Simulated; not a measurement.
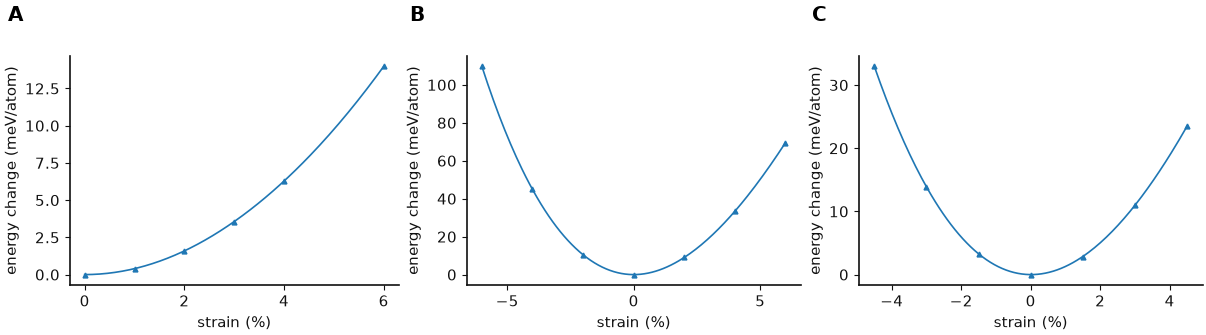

Each panel shows the energy change against strain for one of these solids: Al₃Ni₂, P-3m1 (No. 164), 13.9 Å³/atom, strain kind shear ca; BaZrO₃, Pm-3m (No. 221), 15.1 Å³/atom, strain kind clamped c; SnTe₂Pb, P4/mmm (No. 123), 34.2 Å³/atom, strain kind biaxial ab.

Method: energy, stress and cell of a relaxed crystal along a series of strains, atoms and what the cell freedom names relaxed within the symmetry; stress is positive in compression; plane waves with PAW datasets, Γ-centred k mesh; energies extrapolated to zero smearing. Level: PBE, no spin polarisation.

Which panel belongs to which solid?

A is Al₃Ni₂ (energy change from 0.00 meV/atom to 13.98 meV/atom); B is SnTe₂Pb (energy change from 0 meV/atom to 110 meV/atom); C is BaZrO₃ (energy change from 0.00 meV/atom to 32.95 meV/atom).

For Al₃Ni₂, limits of the calculation: no spin polarisation, a magnetic state may lie lower.

For SnTe₂Pb, limits of the calculation: a crossing between the sampled k points may be missed; the gap is small or closes, and spin-orbit coupling could change it.

Time and hardware: 20 timed runs behind this (inputs of 4 to 5 atoms) needed 2.8 s to 2.6 min of wall time each (median 66 s), on one thread of various AMD EPYC, Arm Neoverse and Intel Xeon processors. The hosts were shared with other jobs. The program was a development build.
